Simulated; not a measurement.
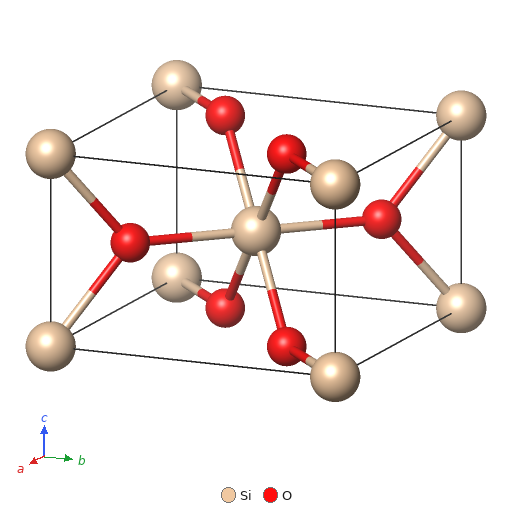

System: SiO₂, space group P4_2/mnm (No. 136). The picture shows the cell.

Structure:
```yaml
crystal:
  lattice:
    - [4.18541, 0.00000, 0.00000]
    - [0.00000, 4.18541, 0.00000]
    - [0.00000, 0.00000, 2.66874]
  atoms:
    - { symbol: Si, position: [0.50000, 0.50000, 0.50000] }
    - { symbol: Si, position: [0.00000, 0.00000, 0.00000] }
    - { symbol: O, position: [0.69389, 0.69389, 0.00000] }
    - { symbol: O, position: [0.19389, 0.80611, 0.50000] }
    - { symbol: O, position: [0.30611, 0.30611, 0.00000] }
    - { symbol: O, position: [0.80611, 0.19389, 0.50000] }
```

Computed with an electronic-structure code: one atom of a crystal moved along a line, all else fixed, by plane-wave density functional theory with PAW datasets, free energies less that of the undisturbed cell; scalar-relativistic. Level: r2SCAN, no spin polarisation.

wave cutoff 500 eV; k mesh 6×6×8; occupations Gaussian; smearing width 0.05 eV; k shift (0, 0, 0) (mesh steps); start relaxed; moved atom 3; direction (−0.7071, −0.7071, 0) (Cartesian unit vector).

Describe the result: the energy change and force along the direction (sum over moved atoms) against displacement. The displacement takes the values −0.2000, −0.1333, −0.0667, 0.0000, 0.0333, 0.0667, 0.1000, 0.1333, 0.1667, 0.2000 Å.

The energy rises on both sides of the starting structure, which is therefore the lowest of these points. The energy change is 0.7115 eV/cell at displacement −0.2000 Å and 0.6780 eV/cell at 0.2000 Å; the lowest computed point is at displacement 0.0000 Å (0.0000 eV/cell), and no other minimum shows. The force along the direction (sum over moved atoms) falls from 7.5 eV/Å at displacement −0.2000 Å to −6.9 eV/Å at 0.2000 Å, and changes sign near 0.000 Å. The harmonic force constant k (E = k x²/2 near the start) is 33.5 eV/Å².

```csv
displacement (Å),energy change (eV/cell),force along the direction (sum over moved atoms) (eV/Å)
-0.2000,0.7115,7.5
-0.1333,0.3063,4.7
-0.0667,0.0751,2.3
0.0000,0.0000,0.0
0.0333,0.0186,-1.1
0.0667,0.0744,-2.2
0.1000,0.1674,-3.4
0.1333,0.2983,-4.5
0.1667,0.4685,-5.7
0.2000,0.6780,-6.9
```

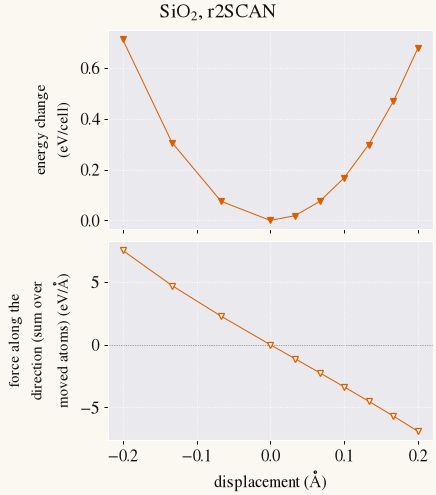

Run times: 10 of the runs behind this (r2SCAN single point; inputs of 6 atoms) took 4.7 to 9.7 s of wall time each (median 6.8 s), on 1 to 2 threads of Intel Xeon 6975P-C (Granite Rapids) or virtual AMD Turin (Zen 5). Launch command of the longest: `dft run input.yaml --threads 1 --pin off --max-ram 2560MiB --backend cpu --events-out ev --progress --plain --runs-dir out`. The hosts were shared, so the times are rough. The program was a development build.
